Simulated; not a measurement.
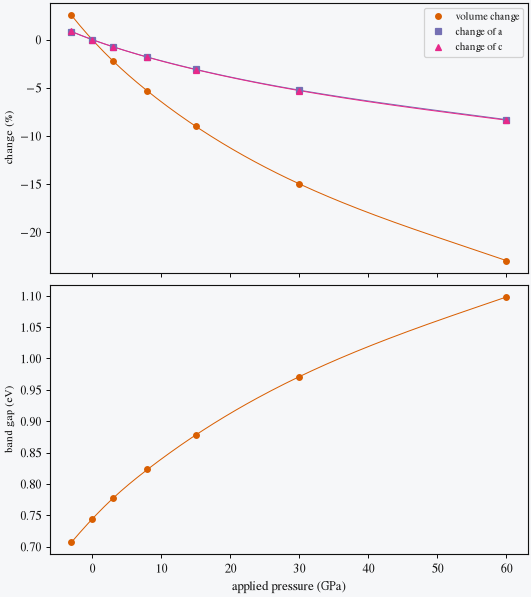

Plotted: volume change, band gap, change of a and change of c against applied pressure for ZnO, space group P6_3mc (No. 186).

Cell as given: a = 3.279 Å, b = 3.279 Å, c = 5.293 Å, α = 90.00°, β = 90.00°, γ = 120.00°; 4 atoms.

Method: volume, enthalpy and cell of a crystal along a series of hydrostatic pressures at zero temperature, keeping its symmetry; changes are against the given cell; the k mesh follows the cell and the gap; plane waves with PAW datasets, Γ-centred k mesh. Level: PBE, no spin polarisation.

- wave cutoff: 420 eV
- occupations: Gaussian
- k mesh at zero pressure: 12×12×6
- smearing width at zero pressure: 0.02 eV

The change of b equals the change of a.

### Read off the course of the volume change.

It falls from 2.52 % at applied pressure −3 GPa to −22.96 % at 60 GPa.

### What happens to the gap?

It stays open and runs from 0.707 eV at applied pressure −3 GPa to 1.098 eV at 60 GPa.

### How does the change of a vary with applied pressure?

It falls from 0.83 % at applied pressure −3 GPa to −8.31 % at 60 GPa.

Run times: 7 timed runs behind this (inputs of 4 atoms) took 13 to 19 s of wall time each (median 16 s), on 1 to 4 threads of Arm Neoverse V1 or Intel Xeon 6975P-C (Granite Rapids). For example: PBE cell relaxation, 13 s on 4 threads. The hosts were shared with other jobs. The program was a development build.
